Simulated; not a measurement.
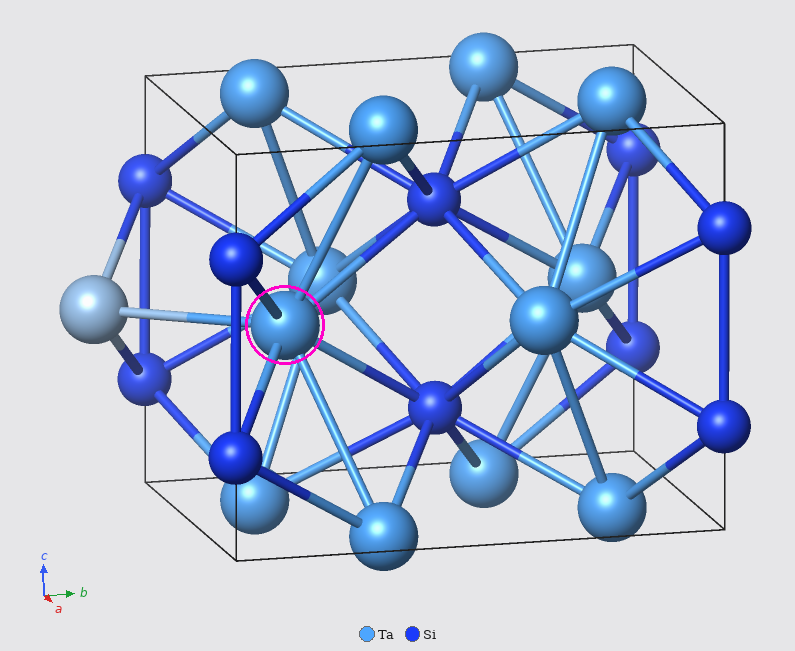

Ball-and-stick drawing of the structure, looking slightly off an axis. Thin lines show the drawn cell (a repeat of the simulation cell), with boundary atoms drawn in all their periodic places. The neighbours of the ringed atom that lie outside the box are added in fainter colours.

Cell dimensions are a = 6.108 Å, b = 6.180 Å, c = 5.148 Å, α = 87.73°, β = 90.23°, γ = 87.83°.

The bonds drawn are Si–Si up to 2.58 Å, Si–Ta up to 3.25 Å, Ta–Ta up to 3.13 Å (cut-off distances).

> Read off the composition.

Ta$_{2}$Si. The cell holds 8 Ta, 4 Si, counting shared atoms by their share.

> Describe the circled atom and its bonds.

It is a tantalum atom, bonded to four Si and three Ta (about 2.6 Å to Si, 2.9 to 3.0 Å to Ta).

Starting structure: a structure listed in the Materials Project. The cell was then strained or its atoms displaced on purpose. It went into a calculation with the program.

At this level of theory the cell isn't at rest (force components up to 0.6 eV/Å), so its distances can differ from those at equilibrium, the more so the softer the solid.

Cost: the PBE single point behind this (6 atoms in its input) took 75 s of wall time on one thread (processor not recorded). The program was a development build.
